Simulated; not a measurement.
ZnO (slab)

```cif
data_structure
_symmetry_space_group_name_H-M 'P 1'
_symmetry_Int_Tables_number 1
_cell_length_a 3.2301
_cell_length_b 5.2141
_cell_length_c 18.7297
_cell_angle_alpha 90.000
_cell_angle_beta 90.000
_cell_angle_gamma 90.000
_cell_volume 315.44
loop_
_atom_site_label
_atom_site_type_symbol
_atom_site_fract_x
_atom_site_fract_y
_atom_site_fract_z
_atom_site_occupancy
Zn1 Zn 0.00000 0.49997 0.40043 1
O1 O 0.00000 0.12102 0.40043 1
Zn2 Zn 0.50000 0.99997 0.45022 1
O2 O 0.50000 0.62102 0.45022 1
Zn3 Zn 0.50000 0.49997 0.54978 1
O3 O 0.50000 0.12102 0.54978 1
Zn4 Zn 0.00000 0.99997 0.59957 1
O4 O 0.00000 0.62102 0.59957 1
```

Not relaxed (largest force 1.8 eV/Å).

Computed with DFT PBEsol, scalar-relativistic, plane waves, PAW.

The density is the valence pseudo-density of a PAW calculation; it isn't the true density close to the nuclei.

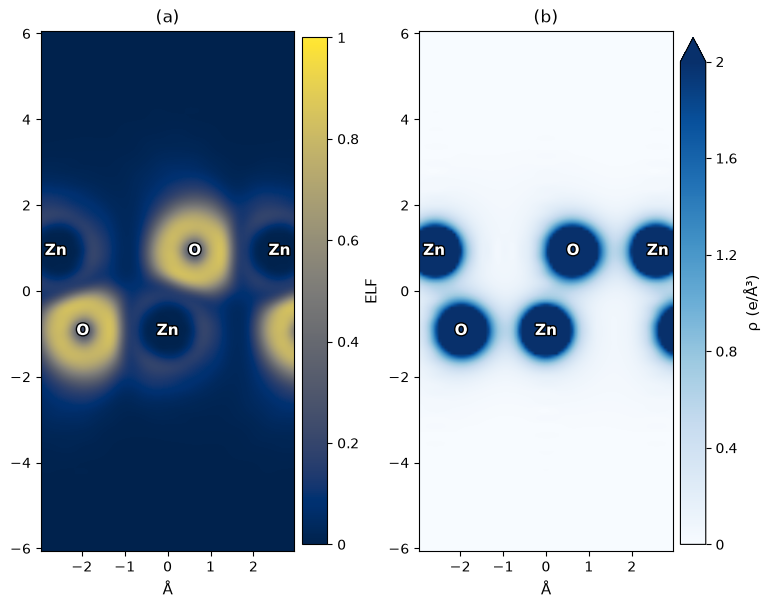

Figure 1. (a) electron localisation function; (b) valence charge density (pseudo) on the (100) plane of the calculation cell, a cut from vacuum to vacuum.

> Describe what can be read from this map.

- The section cuts through Zn and O sites.
- Zn–O (1.97 Å): ρ at the midpoint is about 0.61 e/Å³; the ELF peaks at about 0.85 in the valence shell of O, 0.6 Å from its nucleus, and is about 0.25 at the midpoint (no localised pair shows between them).
- The density dies away to nearly zero in the vacuum.

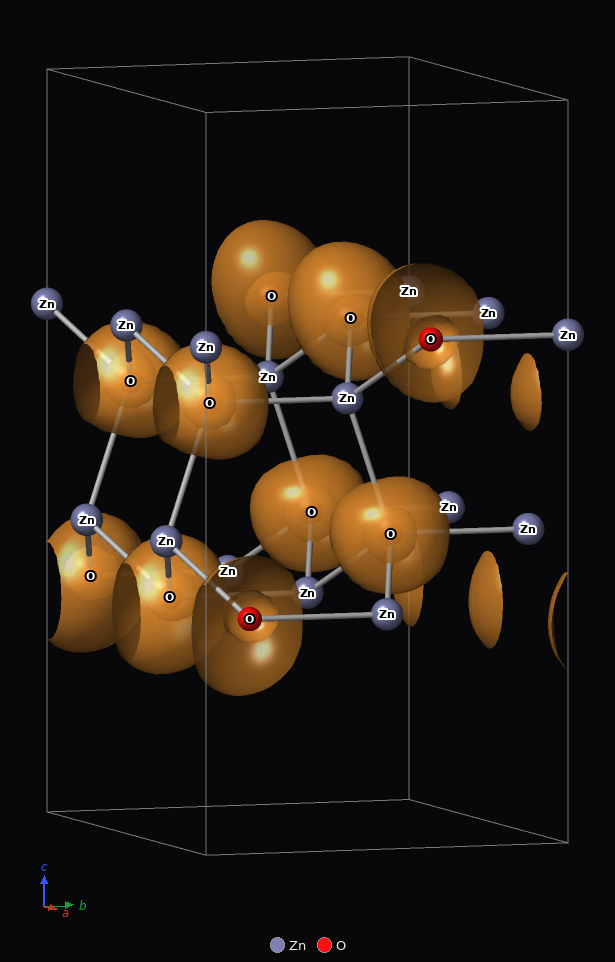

Figure 2. Isosurface of the ELF at 0.7 (orange), seen at an oblique angle. Core shells and regions of very low density are left out. Sticks mark near contacts.

> What do the ELF domains correspond to?

The ELF exceeds this value in four regions wrapped around O (the valence shell of each), counted in one cell of 8 atoms. Counts are for one cell; the picture repeats the cell along the surface.

> Does the calculation give a band gap?

It is gapped, with a Kohn–Sham gap of 0.59 eV at the computed k-points, an upper bound to the gap of this method.

The PBEsol single point behind this (8 atoms in its input) needed 15 s (wall time) on one thread of Intel Xeon 6975P-C (Granite Rapids), with a peak memory of 0.56 GiB. Command: `dft run input.yaml --threads 1 --pin off --max-ram 2560MiB --backend cpu --events-out ev --progress --plain --runs-dir out`. The host was shared with other jobs. The program was a development build.
